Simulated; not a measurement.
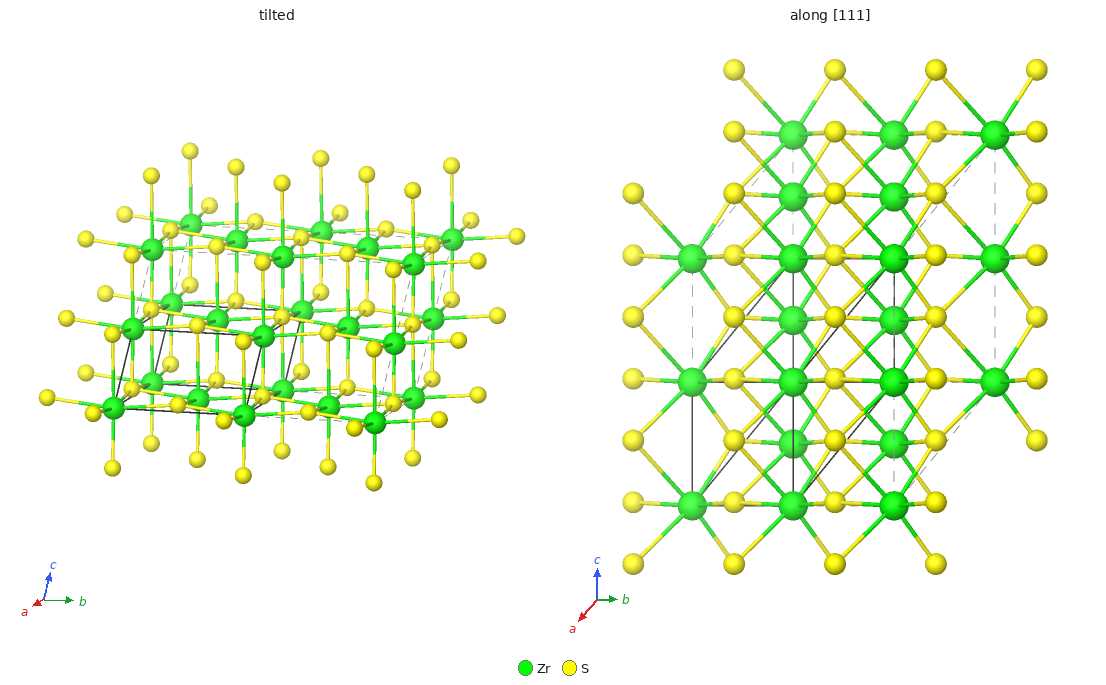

Ball-and-stick representation of a periodic structure, projected slightly off an axis and along [111]. A 1×2×2 array of cells is drawn; the conventional unit cell has the solid edges. Some neighbours outside the box are added. Cell: a = 5.250 Å, b = 5.250 Å, c = 3.712 Å, α = 90.00°, β = 135.00°, γ = 90.00°.

- The structure is one of ZrS.
- It is base-centred monoclinic, space group Cm (No. 8).
- In the cell are 2 Zr, 2 S, which makes 2 formula units.
- The numbers of neighbours within bonding distance are Zr 6 and S 6. Some metal-metal contacts may not be counted.

The initial geometry was a structure as deposited in the Crystallography Open Database. The cell was then strained or its atoms displaced on purpose. The program was used for an electronic-structure calculation on it.

At this level of theory the run's own cell isn't at rest (forces up to 2.4 eV/Å), so its distances can differ from those at equilibrium, the more so the softer the solid.

Timing: the PBEsol single point behind this (2 atoms in its input) took 1.7 min (wall time) on one thread of Intel Xeon at 2.5 GHz (Skylake/Cascade Lake), with a peak memory of 0.89 GiB. The host was shared with other jobs. The program was a development build.
